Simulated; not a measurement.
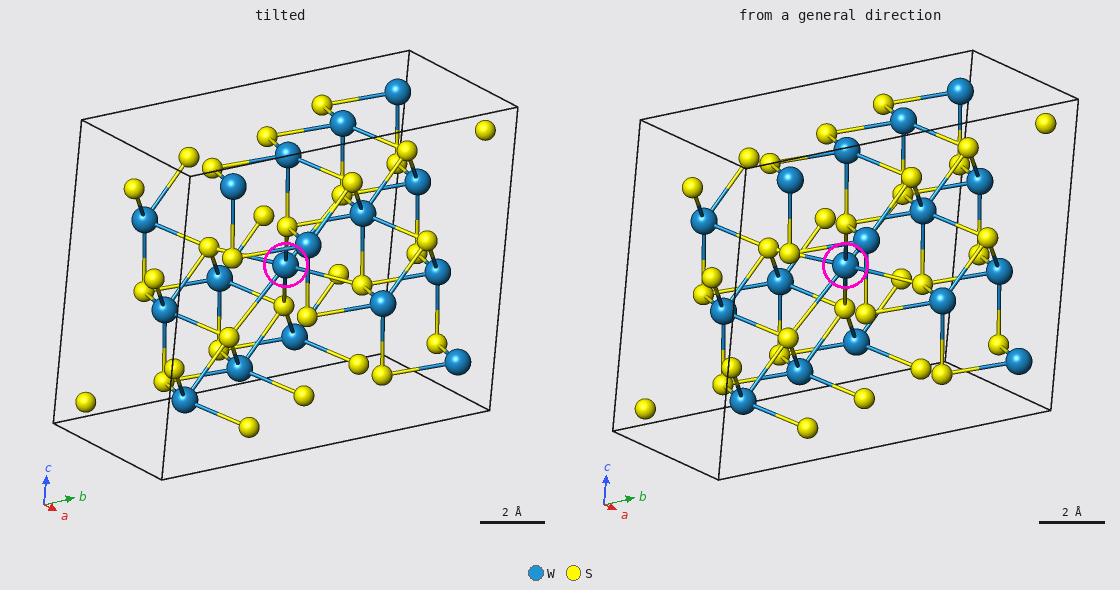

Shown here is a ball-and-stick view of the crystal, taken slightly off an axis and from a general direction. Thin lines show the supercell, with boundary atoms drawn in all their periodic places. The host is WS$_{2}$, in a cell of 48 sites, and the cell is neutral. A ring marks the defect's site.

Question: What defect is present?

Answer: An interstitial tungsten atom. It is bonded to six S at about 2.8 to 2.9 Å. Some metal-metal contacts may not be counted.

It goes back to a structure listed in the Materials Project, repeated into a supercell with a point defect put in. Earlier steps of the study may have refined or changed the cell and positions. It was set up as input for a calculation with the program.
